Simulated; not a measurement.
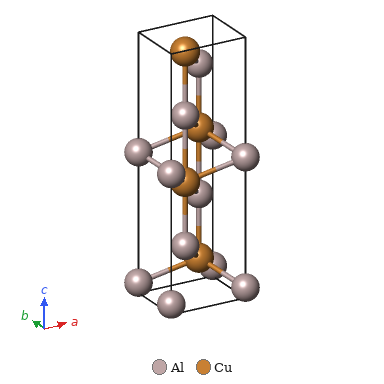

System: Al₃Cu₂, space group P-3m1 (No. 164). The picture shows the cell.

Structure:
```
CELL_PARAMETERS angstrom
-4.10181 0.00000 0.00000
-2.05091 -3.55227 0.00000
0.00000 0.00000 9.97972
ATOMIC_POSITIONS crystal
Al 0.00000 0.00000 0.53995
Al 0.00000 0.00000 0.03995
Al 0.33333 0.33333 0.71504
Al 0.33333 0.33333 0.21504
Al 0.66667 0.66667 0.86486
Al 0.66667 0.66667 0.36486
Cu 0.33333 0.33333 0.96003
Cu 0.33333 0.33333 0.46003
Cu 0.66667 0.66667 0.61987
Cu 0.66667 0.66667 0.11987
```

Calculation: rigid opening of a crystal across a plane by lengthening cell vector c along the normal, one cut a cell, unrelaxed, by plane-wave density functional theory with PAW datasets, free energies less that of the undisturbed cell; scalar-relativistic. Level: r2SCAN, no spin polarisation.

- wave cutoff: 500 eV
- k mesh: 13×13×5
- occupations: Gaussian
- smearing width: 0.15 eV
- k shift: (0, 0, 0) (mesh steps)
- start: relaxed
- height of the cut: 0 (fraction of cell vector c)

What does the calculation give for the separation energy and traction against opening? The opening takes the values 0.0, 0.5, 1.0, 2.0, 3.0 Å.

The separation energy rises from 0.0 mJ/m² at opening 0.0 Å to 3183.8 mJ/m² at 3.0 Å. The traction goes from −0.09 GPa at opening 0.0 Å to 1.76 GPa at 3.0 Å, not monotonically, with a high of 21.37 GPa at 0.5 Å.

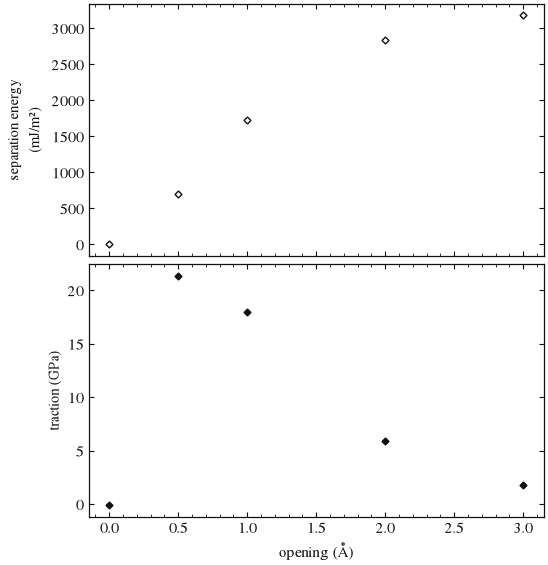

Cost: 5 of the runs behind this (r2SCAN single point; inputs of 10 atoms) took 2.9 to 4.4 min of wall time each (median 3.1 min), on 2 threads of Intel Xeon at 2.5 GHz (Skylake/Cascade Lake). Launch command: `dft run input.yaml --threads 2 --pin off --max-ram 5120MiB --backend cpu --events-out ev --progress --plain --runs-dir out`. The hosts were shared, and the program was a development build.
